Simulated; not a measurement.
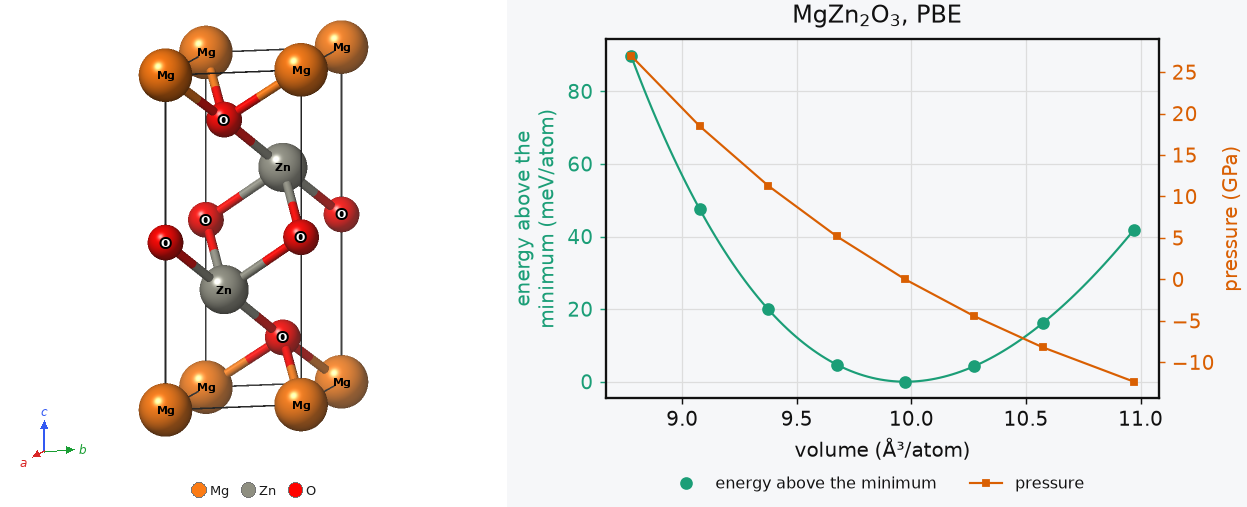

Plotted: energy above the minimum and pressure against volume for MgZn₂O₃, space group P-3m1 (No. 164). The conventional cell is drawn beside the plot.

Structure:
```cif
data_structure
_symmetry_space_group_name_H-M 'P 1'
_symmetry_Int_Tables_number 1
_cell_length_a 3.0479
_cell_length_b 3.0479
_cell_length_c 7.4380
_cell_angle_alpha 90.000
_cell_angle_beta 90.000
_cell_angle_gamma 120.000
_cell_volume 59.84
loop_
_atom_site_label
_atom_site_type_symbol
_atom_site_fract_x
_atom_site_fract_y
_atom_site_fract_z
_atom_site_occupancy
Mg1 Mg 0.00000 0.00000 0.00000 1
Zn1 Zn 0.33333 0.66667 0.66864 1
Zn2 Zn 0.66667 0.33333 0.33136 1
O1 O 0.33333 0.66667 0.16055 1
O2 O 0.66667 0.33333 0.83945 1
O3 O 0.00000 0.00000 0.50000 1
```

Computed with an electronic-structure code: third-order Birch-Murnaghan fit to density functional energies at scaled volumes of the given relaxed cell, shape and atoms relaxed at each volume; energies count from the fitted minimum; plane waves with PAW datasets, Γ-centred k mesh. Level: PBE, no spin polarisation.

wave cutoff 420 eV; k mesh 12×12×4; occupations Gaussian; smearing width 0.02 eV.

Question: How stiff is the solid, and where is its volume at rest?

Answer: A third-order Birch–Murnaghan fit gives V0 = 9.97 Å³/atom, B0 = 159 GPa and B′ = 4.4.

Question: How does the pressure vary with volume?

Answer: It falls from 26.97 GPa at volume 8.777 Å³/atom to −12.34 GPa at 10.971 Å³/atom, and changes sign near 9.97 Å³/atom.

The computed values:

```json
{"volume (Å³/atom)": "8.777", "energy above the minimum (meV/atom)": "89.8", "pressure (GPa)": "26.97"}
{"volume (Å³/atom)": "9.076", "energy above the minimum (meV/atom)": "47.6", "pressure (GPa)": "18.49"}
{"volume (Å³/atom)": "9.375", "energy above the minimum (meV/atom)": "20.0", "pressure (GPa)": "11.30"}
{"volume (Å³/atom)": "9.674", "energy above the minimum (meV/atom)": "4.7", "pressure (GPa)": "5.20"}
{"volume (Å³/atom)": "9.973", "energy above the minimum (meV/atom)": "0.0", "pressure (GPa)": "0.00"}
{"volume (Å³/atom)": "10.273", "energy above the minimum (meV/atom)": "4.2", "pressure (GPa)": "-4.42"}
{"volume (Å³/atom)": "10.572", "energy above the minimum (meV/atom)": "16.1", "pressure (GPa)": "-8.18"}
{"volume (Å³/atom)": "10.971", "energy above the minimum (meV/atom)": "41.8", "pressure (GPa)": "-12.34"}
```

Wall time of the runs with 6 atoms in the input, where recorded: PBE cell relaxation, 12 s on 4 threads of Arm Neoverse V2; PBE fixed-volume relaxation (7 runs), 19 to 25 s each on one thread (processor not recorded). This isn't a like-for-like benchmark. Some hosts were shared, so the times are rough. The program was a development build.
